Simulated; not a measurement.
WSe2 (space group P-6m2, No. 187): coordinates from a relaxation at fixed volume with DFT r2SCAN, scalar-relativistic, plane waves, PAW.

```
W Se
1.0
     3.31442    0.00000    0.00000
    -1.65721    2.87038    0.00000
     0.00000    0.00000   16.15804
W Se
1 2
Direct
  0.00000 0.00000 0.00000
  0.33333 0.66667 0.10279
  0.33333 0.66667 0.89721
```

Describe how the polyhedra about W are linked (bonds: Se–W below 2.9 Å).

W: WSe6 trigonal prism, sharing edges with six neighbours.

They form layers of edge-sharing trigonal prisms parallel to (001).

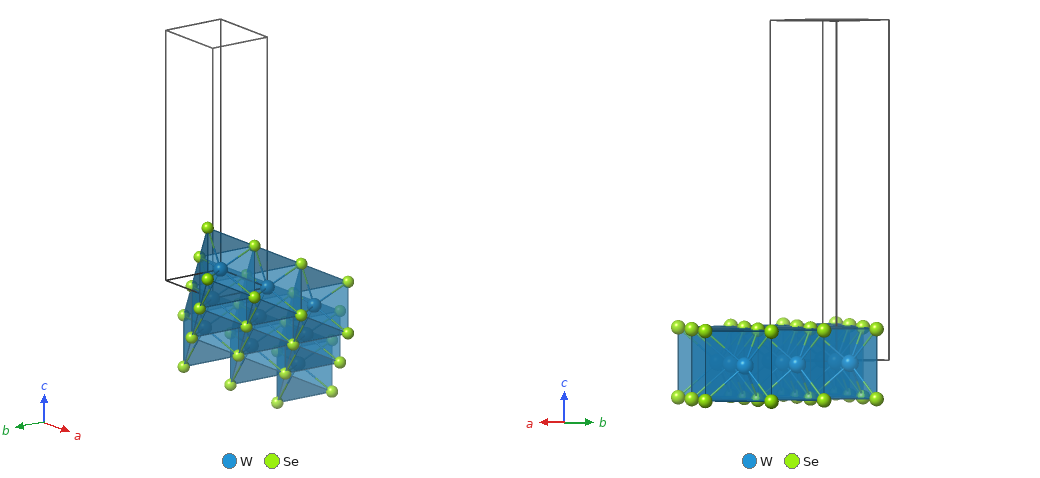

Polyhedra are drawn about W (bonds: Se–W below 2.9 Å); other atoms are plain spheres. Two views of the same piece.

Run time: the r2SCAN fixed-volume relaxation behind this (3 atoms in its input) took 2.1 min (wall time) on one thread of Arm Neoverse V1. The host was shared with other jobs. The program was a development build.
